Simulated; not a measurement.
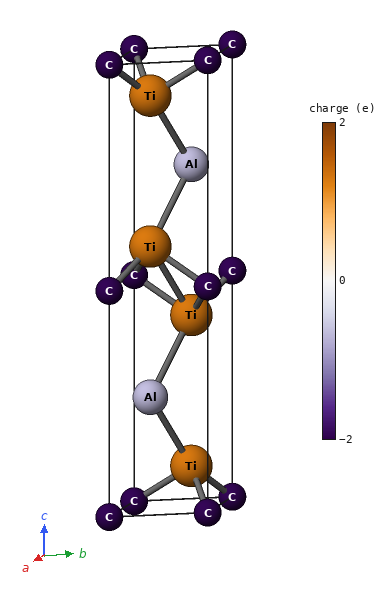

Structure drawing (ball-and-stick), viewed slightly off an axis. The wireframe shows the simulation cell. The atoms of this Ti2AlC cell are coloured by their Bader charge.

Theory: DFT PBEsol, scalar-relativistic, plane waves, PAW. Numerical settings: plane-wave cutoff 420 eV, a 12×12×4 sampling of the Brillouin zone, Gaussian smearing of 0.1 eV, no spin polarisation.

Interpret the colouring.

Answer. Most positive: Ti; most negative: C. Charges: about Ti +1.3 e; Al -0.7 e; C -1.9 e.

The initial geometry was a structure listed in the Materials Project. Earlier steps of the study may have refined or changed the cell and positions. The program was used for an electronic-structure calculation on it.

At this level of theory the cell isn't at rest (stretched, at -4 GPa), so its distances can differ from those at equilibrium, the more so the softer the solid.

Time and hardware: a run of the PBEsol single point behind this (8 atoms in its input) took 66 s of wall time on 2 threads of Arm Neoverse V1, with a peak memory of 0.74 GiB. The host was shared, and the program was a development build.
